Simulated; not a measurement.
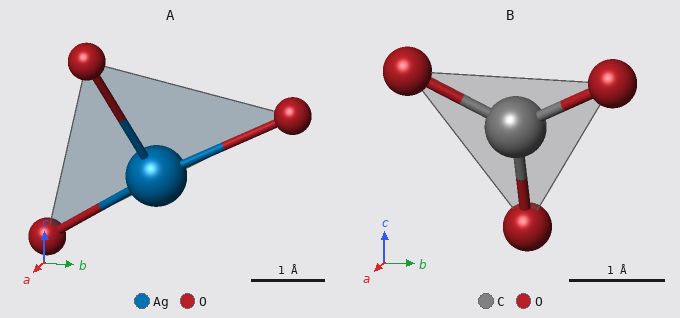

Coordination polyhedra in Ag2CO3 (P2_1/m). The shape measure S (0 to 100) is the computed least-squares distance from an ideal polyhedron; S = 0 means ideal. Source: the geometry relaxed with DFT PBEsol, scalar-relativistic, plane waves, PAW.

Which coordination does each panel show?

Answer. A. AgO3: a clearly distorted T shape (coordination number 3, S = 2.51; next best trigonal plane, S = 6.1); mean bond 2.27 Å.
B. CO3: an essentially ideal trigonal plane (coordination number 3, S = 0.00; next best trigonal pyramid, S = 3.0); mean bond 1.29 Å.

The PBEsol cell relaxation behind this (12 atoms in its input) took 5 min on 4 threads of Arm Neoverse V1, with a peak memory of 1.3 GiB. The host was shared with other jobs. The program was a development build.
